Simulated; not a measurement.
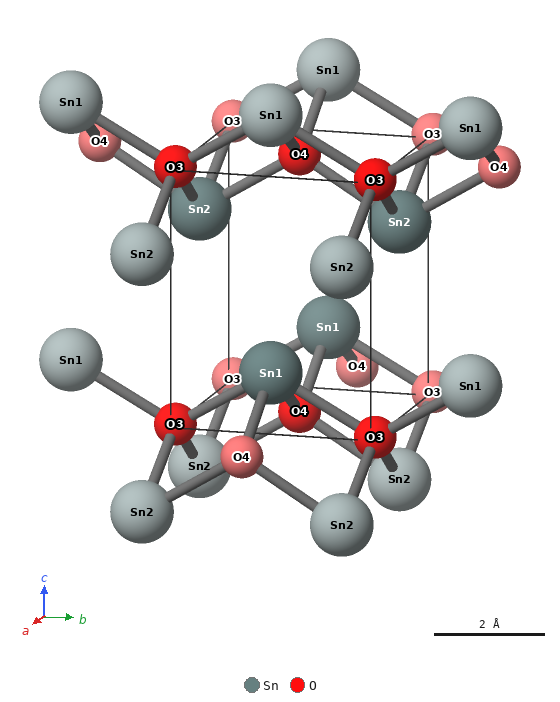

Figure 1. The structure as given in the input (ball-and-stick view of the cell of the calculation, seen slightly off an axis; neighbours outside the cell are drawn fainter; atoms are numbered from 1 in the order of the input). An atom can appear more than once, as a periodic image.

## Two runs on SnO

System: SnO (4 atoms in the cell).
Method of run A: DFT PBE, scalar-relativistic, plane waves, PAW, no spin polarisation.

The structure derives from an entry of the Crystallography Open Database. Text and figures count atoms from 1; the logs count them from 0 in places.

**Input file, run A**
```yaml
crystal:
  lattice:
    - [3.802, 0.0, 0.0]
    - [0.0, 3.802, 0.0]
    - [0.0, 0.0, 4.836]
  atoms:
    - { symbol: Sn, position: [0.0, 0.5, 0.2385] }
    - { symbol: Sn, position: [0.5, 0.0, 0.7615] }
    - { symbol: O, position: [-0.078905839, 0.0, 0.0] }
    - { symbol: O, position: [0.5, 0.5, 0.0] }
basis:
  ecutwfc: 420
kpoints:
  mp_grid: { grid: [12, 12, 10] }
hamiltonian:
  xc: pbe
scf:
  occupations: { method: gaussian, width: 0.15 }
output:
  forces: true
  stress: true
  eigenvalues: true
```

Command:
```bash
dft run input.yaml --threads 1 --pin off --max-ram 2560MiB --backend cpu --events-out ev --progress --plain --runs-dir out
```

Hardware: 1 thread of Intel Xeon (Granite Rapids), 192 GiB of memory available, shared host.

**Output, shortened to warnings, some set-up lines, iterations and results (run A)**
```
Basis set: ecut = 420 eV, 1361 PW (Γ), exchange–correlation on 54×54×72 points (8 copies of the dense FFT grid, shifted against one another)
Symmetry: 2 space group operations
k-points: 434 of 1440 (time reversal used)
Initial density: superposition of atomic densities (neutral atoms: chi_scale 0, normalization atom), corrected by the library's trained network
[...]
SCF iter   1: F=—  HF=-13182.933200 eV  |F-HF|=—  |Δ(HF+E_count)|=         —  Δρ=1.68e-3  dr2=1.62e-3  ethr=1.77e-3  ⟨swp⟩=5.6  Hψ=45579  notcnv=0
SCF iter   2: F=—  HF=-13182.933558 eV  |F-HF|=—  |Δ(HF+E_count)|=   3.58e-4  Δρ=1.02e-3  dr2=8.86e-4  ethr=4.05e-6  ⟨swp⟩=2.1  Hψ=20036  notcnv=0
SCF iter   3: F=—  HF=-13182.933821 eV  |F-HF|=—  |Δ(HF+E_count)|=   2.63e-4  Δρ=5.61e-4  dr2=1.75e-4  ethr=2.21e-6  ⟨swp⟩=2.3  Hψ=15642  notcnv=0
SCF iter   4: F=—  HF=-13182.933792 eV  |F-HF|=—  |Δ(HF+E_count)|=   2.84e-5  Δρ=1.69e-4  dr2=3.01e-5  ethr=4.36e-7  ⟨swp⟩=2.0  Hψ=14152  notcnv=0
SCF iter   5: F=—  HF=-13182.933790 eV  |F-HF|=—  |Δ(HF+E_count)|=   2.51e-6  Δρ=7.39e-5  dr2=8.11e-6  ethr=7.52e-8  ⟨swp⟩=1.9  Hψ=12324  notcnv=0
SCF iter   6: F=—  HF=-13182.933790 eV  |F-HF|=—  |Δ(HF+E_count)|=   3.30e-7  Δρ=6.83e-5  dr2=2.99e-6  ethr=2.03e-8  ⟨swp⟩=2.0  Hψ=13360  notcnv=0
SCF iter   7: F=—  HF=-13182.933790 eV  |F-HF|=—  |Δ(HF+E_count)|=   3.46e-7  Δρ=1.90e-5  dr2=3.29e-7  ethr=7.47e-9  ⟨swp⟩=2.0  Hψ=13737  notcnv=0
SCF iter   8: F=-13182.933790 eV  HF=-13182.933790 eV  |F-HF|=1.13e-8  |Δ(HF+E_count)|=   2.13e-7  Δρ=4.66e-6  dr2=2.27e-8  ethr=2.50e-10  ⟨swp⟩=6.1  Hψ=48520  notcnv=0
SCF 1 converged in 8 iterations: F = -13182.933790 eV  dr2 = 2.27e-8
SCF converged after 8 iterations
Free energy (F): -13182.933790 eV
Harris-Foulkes:  -13182.933790 eV  (|F-HF|=1.13e-8)
Internal energy: -13182.932714 eV  (E = F + TS)
E sigma→0 (E₀):  -13182.933252 eV
Entropy (-TS):   -0.001076 eV (-0.269 meV/atom)
Fermi energy:    10.148468 eV
--- Per-component energies (eV) ---
  E_band       = -183.273392
  E_kinetic    = 726.329258
  E_local      = -2686.124012  (includes V_loc(G=0)·N_el)
  E_nonlocal   = 32.536309
  E_hartree    = 1454.102430
  E_xc         = -913.440601
  E_vxc        = -381.306853  (∫ρ·V_xc dr)
  E_paw        = -8589.685224  (= ΣΔE_a)
  E_vpaw       = -782.917967  (= ΣTr[D̂ρ^β])
  E_aug_tail   = 0.004823  (compensation charges beyond the density's cutoff)
  E_ewald      = -3206.655697
  E_smearing   = -0.001076  (= −TS)
  E_closure    = -0.000000  (closes the sum)
  Σ components = -13182.933790   (vs F -13182.933790, Δ=0.00e0)
--- Forces (eV/Å), atoms counted from 1 ---
  atom   1  Sn    -0.25970629     0.00000000     0.20770642
  atom   2  Sn    -1.47123339     0.00000000    -1.26208054
  atom   3  O      3.10010957     0.00000000     1.13715506
  atom   4  O     -1.36921961     0.00000000    -0.08276886
  max |Σ_I F_I| component: 4.97e-5 eV/Å
--- Stress (GPa, compression-positive) ---
        9.872966       0.000000       4.146838
        0.000000       6.267473       0.000000
        4.146837       0.000000       5.540163
  P = ⅓ Tr σ = 7.2269 GPa (72.269 kbar)
```

The input of run B differs as follows (lines with − go, lines with + come):
```diff
-    - { symbol: O, position: [-0.078905839, 0.0, 0.0] }
+    - { symbol: O, position: [-0.078905839, 0.0, -0.0310173697] }
```

What does this change do to the results?

With the same functional and potentials, run B lies 69.2 meV per atom higher. The pressure goes from 7.23 to 8.98 GPa. The largest force goes from 3.302 to 5.254 eV/Å. The number of SCF iterations is the same.

**Output, shortened to warnings, some set-up lines, iterations and results (run B)**
```
Basis set: ecut = 420 eV, 1361 PW (Γ), exchange–correlation on 54×54×72 points (8 copies of the dense FFT grid, shifted against one another)
Symmetry: 2 space group operations
k-points: 434 of 1440 (time reversal used)
Initial density: superposition of atomic densities (neutral atoms: chi_scale 0, normalization atom), corrected by the library's trained network
[...]
SCF iter   1: F=—  HF=-13182.656294 eV  |F-HF|=—  |Δ(HF+E_count)|=         —  Δρ=2.03e-3  dr2=2.14e-3  ethr=1.77e-3  ⟨swp⟩=5.6  Hψ=45790  notcnv=0
SCF iter   2: F=—  HF=-13182.656692 eV  |F-HF|=—  |Δ(HF+E_count)|=   3.98e-4  Δρ=1.20e-3  dr2=1.04e-3  ethr=5.36e-6  ⟨swp⟩=2.2  Hψ=20753  notcnv=0
SCF iter   3: F=—  HF=-13182.656952 eV  |F-HF|=—  |Δ(HF+E_count)|=   2.60e-4  Δρ=5.39e-4  dr2=1.84e-4  ethr=2.59e-6  ⟨swp⟩=2.5  Hψ=16670  notcnv=0
SCF iter   4: F=—  HF=-13182.656930 eV  |F-HF|=—  |Δ(HF+E_count)|=   2.14e-5  Δρ=2.08e-4  dr2=4.26e-5  ethr=4.61e-7  ⟨swp⟩=2.0  Hψ=14185  notcnv=0
SCF iter   5: F=—  HF=-13182.656929 eV  |F-HF|=—  |Δ(HF+E_count)|=   9.54e-7  Δρ=7.75e-5  dr2=9.87e-6  ethr=1.06e-7  ⟨swp⟩=2.4  Hψ=13137  notcnv=0
SCF iter   6: F=—  HF=-13182.656929 eV  |F-HF|=—  |Δ(HF+E_count)|=   1.03e-7  Δρ=6.08e-5  dr2=2.54e-6  ethr=2.47e-8  ⟨swp⟩=2.0  Hψ=13156  notcnv=0
SCF iter   7: F=—  HF=-13182.656929 eV  |F-HF|=—  |Δ(HF+E_count)|=   2.08e-7  Δρ=2.19e-5  dr2=4.33e-7  ethr=6.35e-9  ⟨swp⟩=2.0  Hψ=14391  notcnv=0
SCF iter   8: F=-13182.656929 eV  HF=-13182.656929 eV  |F-HF|=1.88e-8  |Δ(HF+E_count)|=   1.83e-7  Δρ=5.81e-6  dr2=2.89e-8  ethr=2.50e-10  ⟨swp⟩=4.0  Hψ=45346  notcnv=0
SCF 1 converged in 8 iterations: F = -13182.656929 eV  dr2 = 2.89e-8
SCF converged after 8 iterations
Free energy (F): -13182.656929 eV
Harris-Foulkes:  -13182.656929 eV  (|F-HF|=1.88e-8)
Internal energy: -13182.655799 eV  (E = F + TS)
E sigma→0 (E₀):  -13182.656364 eV
Entropy (-TS):   -0.001130 eV (-0.282 meV/atom)
Fermi energy:    10.116958 eV
--- Per-component energies (eV) ---
  E_band       = -183.786790
  E_kinetic    = 726.966228
  E_local      = -2693.340517  (includes V_loc(G=0)·N_el)
  E_nonlocal   = 32.763989
  E_hartree    = 1457.231470
  E_xc         = -913.503917
  E_vxc        = -381.391957  (∫ρ·V_xc dr)
  E_paw        = -8589.943045  (= ΣΔE_a)
  E_vpaw       = -783.252093  (= ΣTr[D̂ρ^β])
  E_aug_tail   = 0.004837  (compensation charges beyond the density's cutoff)
  E_ewald      = -3202.834846
  E_smearing   = -0.001130  (= −TS)
  E_closure    = -0.000000  (closes the sum)
  Σ components = -13182.656929   (vs F -13182.656929, Δ=0.00e0)
--- Forces (eV/Å), atoms counted from 1 ---
  atom   1  Sn    -0.26028548     0.00000000    -0.15597968
  atom   2  Sn    -2.89426845     0.00000000    -2.37745205
  atom   3  O      4.58943109     0.00000000     2.55836645
  atom   4  O     -1.43493031     0.00000000    -0.02490057
  max |Σ_I F_I| component: 5.31e-5 eV/Å
--- Stress (GPa, compression-positive) ---
       15.751812       0.000000       6.218253
        0.000000       4.687124       0.000000
        6.218250       0.000000       6.505369
  P = ⅓ Tr σ = 8.9814 GPa (89.814 kbar)
```

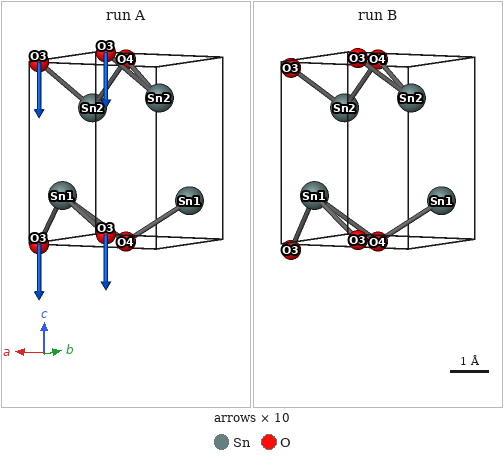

Figure 2. The two input geometries at one scale (ball-and-stick view of the cell of the calculation, seen at an oblique angle). The blue arrows on the first give the shifts of the atoms relative to the cell, magnified 10 times. O3 moves most: 0.15 Å. Sn stays in place. The lattice vectors keep their values. Among the contacts that change: Sn2–O3 1.973 → 1.889 Å, Sn1–O3 2.244 → 2.324 Å.

**The two runs side by side**

| quantity | run A | run B |
| --- | --- | --- |
| outcome | converged | converged |
| free energy per atom (eV) | −3295.7334 | −3295.6642 |
| gap on the mesh (eV) | 0.00 | 0.00 |
| pressure (GPa) | 7.23 | 8.98 |
| largest force (eV/Å) | 3.302 | 5.254 |
| SCF iterations | 8 | 8 |
| irreducible k-points | 434 | 434 |
| plane waves at Γ | 1361 | 1361 |
| wall time (shared host) | 32 s | 36 s |

For run A: The cell is under a pressure of 7.2 GPa at this level, so it is not at its volume of zero pressure.
